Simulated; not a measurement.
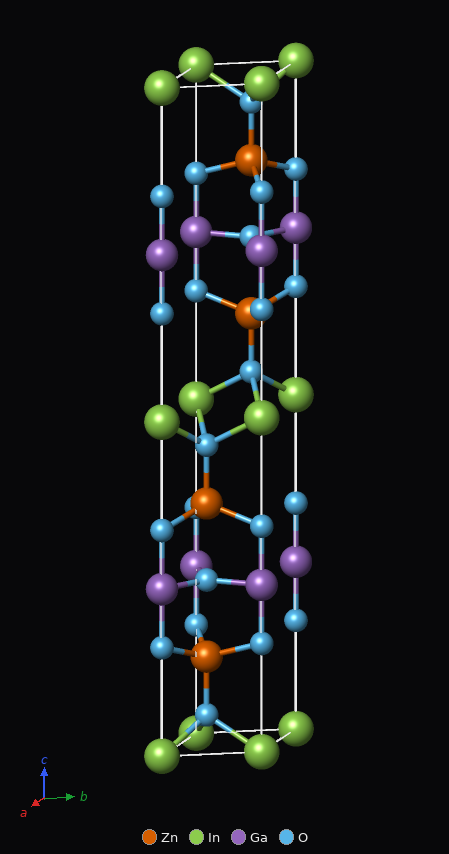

Drawn in the ball-and-stick manner and seen slightly off an axis. The lines enclose the conventional unit cell; boundary atoms appear with their images.

The composition is Zn$_{2}$InGaO$_{5}$.

How many neighbours does Zn have, and of what kind?

Each Zn has four O in a tetrahedral arrangement.

How do the bonded atoms link up through the crystal?

The bonds build a three-dimensional framework.

Origin of the cell: a structure listed in the Materials Project. Earlier steps of the study may have refined or changed the cell and positions. An electronic-structure calculation with the program was run on it.

At this level of theory the cell isn't at rest (stretched, at -7 GPa), so its distances can differ from those at equilibrium, the more so the softer the solid.

Time and hardware: the run behind this (18 atoms in its input) took 19 s of wall time on one thread of Intel Xeon 6975P-C (Granite Rapids), with a peak memory of 1.1 GiB. The host was shared with other jobs. The program was a development build.
